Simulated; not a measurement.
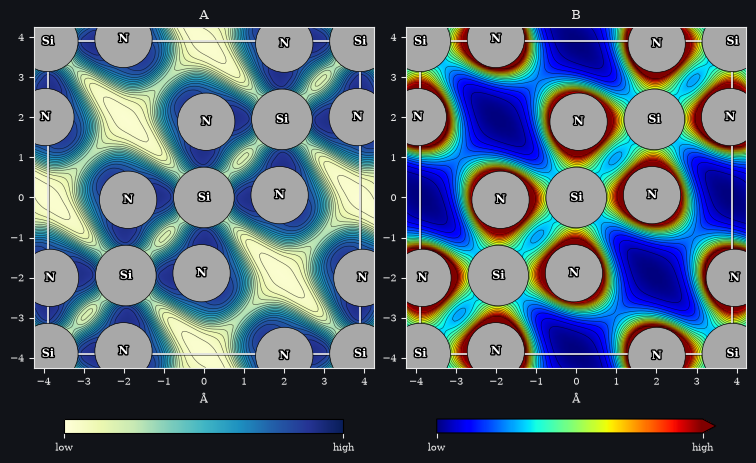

Si$_{3}$N$_{4}$: 2 fields on the (100) plane of the conventional cell, with unlabelled colour scales. Grey discs cover the atomic cores.

Space group Fd-3m; a cell that goes back to a database of computed crystals (as listed there, or changed since), not necessarily the ambient phase.

These are results of DFT PBE, scalar-relativistic, plane waves, PAW, not measurements.

Input file:

```
crystal:
  lattice:
    - [0.0, 3.894618642, 3.894618642]
    - [3.894618642, 0.0, 3.894618642]
    - [3.894618642, 3.894618642, 0.0]
  atoms:
    - { symbol: Si, position: [0.125, 0.125, 0.625] }
    - { symbol: Si, position: [0.125, 0.625, 0.125] }
    - { symbol: Si, position: [0.625, 0.125, 0.125] }
    - { symbol: Si, position: [0.125, 0.125, 0.125] }
    - { symbol: Si, position: [0.75, 0.75, 0.75] }
    - { symbol: Si, position: [0.5, 0.5, 0.5] }
    - { symbol: "N", position: [0.3675422946, 0.3675422946, 0.3675422946] }
    - { symbol: "N", position: [0.3526268838, 0.8824577054, 0.8824577054] }
    - { symbol: "N", position: [0.8824577054, 0.8824577054, 0.3526268838] }
    - { symbol: "N", position: [0.8824577054, 0.3526268838, 0.8824577054] }
    - { symbol: "N", position: [0.3675422946, 0.3675422946, 0.8973731162] }
    - { symbol: "N", position: [0.3675422946, 0.8973731162, 0.3675422946] }
    - { symbol: "N", position: [0.8824577054, 0.8824577054, 0.8824577054] }
    - { symbol: "N", position: [0.8973731162, 0.3675422946, 0.3675422946] }
basis:
  ecutwfc: 420
kpoints:
  mp_grid: { grid: [6, 6, 6] }
  band_path:
    path:
      - [[0.0, 0.0, 0.0], [0.5, 0.0, 0.5], [0.625, 0.25, 0.625]]
      - [[0.375, 0.375, 0.75], [0.0, 0.0, 0.0], [0.5, 0.5, 0.5], [0.5, 0.25, 0.75], [0.5, 0.0, 0.5]]
    npoints: 10
hamiltonian:
  xc: pbe
scf:
  occupations: { method: gaussian, width: 0.02 }
  n_extra_bands: 35
output:
  forces: true
  stress: true
  eigenvalues: true
  populations: true
  dos: { projected: true, de: 0.02, nscf_kmesh: { grid: [9, 9, 9] } }
  bader: false
  write_density: true
  write_potential: true
  elf: true
  volumetric_format: npy
```

Run with:

```sh
dft run input.yaml --threads 4 --pin off --max-ram 10240MiB --backend cpu --events-out ev --progress --plain --runs-dir out
```

Below, planes, directions and counts refer to the conventional cell (a = 7.79 Å, b = 7.79 Å, c = 7.79 Å, α = 90.00°, β = 90.00°, γ = 90.00°).

> The panels show electron localisation function and valence pseudo-density in some order. Assign them.

Panel A: electron localisation function. Panel B: valence pseudo-density. From the grid: Si–N (1.89 Å): the density is about 0.83 e/Å³ at the midpoint; the ELF peaks at about 0.90 between the atoms.

Cost: the PBE single point behind this (14 atoms in its input) took 24 s on 4 threads of AMD EPYC (Zen 3), with a peak memory of 0.64 GiB. The host was shared with other jobs. The program was a development build.
